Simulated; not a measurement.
Given this structure:

```
Ni Ge
1.0
     3.97196    0.00000    0.00000
     0.00000    5.01406    0.00000
    -1.98598    0.00000    3.43982
Ni Ge
4 2
Cartesian
  2.1860 3.7605 1.1466
  -0.2000 1.2535 2.2932
  0.0000 0.0000 0.0000
  0.0000 2.5070 0.0000
  2.1561 1.2535 1.1466
  -0.1702 3.7605 2.2932
```

Q: Characterise the structure given above.

A: Formula: Ni$_{2}$Ge. The lattice is primitive monoclinic and the space group P2_1/m (No. 11). The cell has 6 atoms, namely 4 Ni, 2 Ge. Ge bonds to eleven Ni at 1.98 to 2.74 Å. Some metal-metal contacts may not be counted. The bonds build a three-dimensional framework.

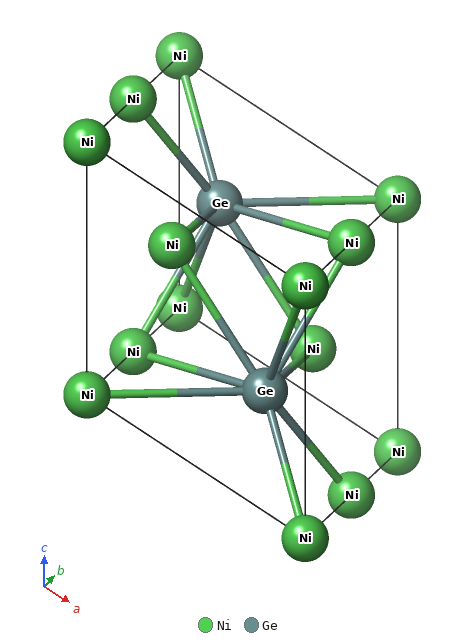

Ball-and-stick drawing of the structure, looking slightly off an axis. The wireframe shows the conventional unit cell.

Origin of the cell: a structure listed in the Materials Project. The cell was then strained or its atoms displaced on purpose. It was run through an electronic-structure code as a DFT input.

At this level of theory the run's own cell isn't at rest (compressed, at 12 GPa and forces up to 5.5 eV/Å), so its distances can differ from those at equilibrium, the more so the softer the solid.

The PBEsol single point behind this (6 atoms in its input) needed 70 s (wall time) on 2 threads of Arm Neoverse V1, with a peak memory of 1.3 GiB. Launch command: `dft run input.yaml --threads 2 --pin off --max-ram 5120MiB --backend cpu --events-out ev --progress --plain --runs-dir out`. The host was shared, and the program was a development build.
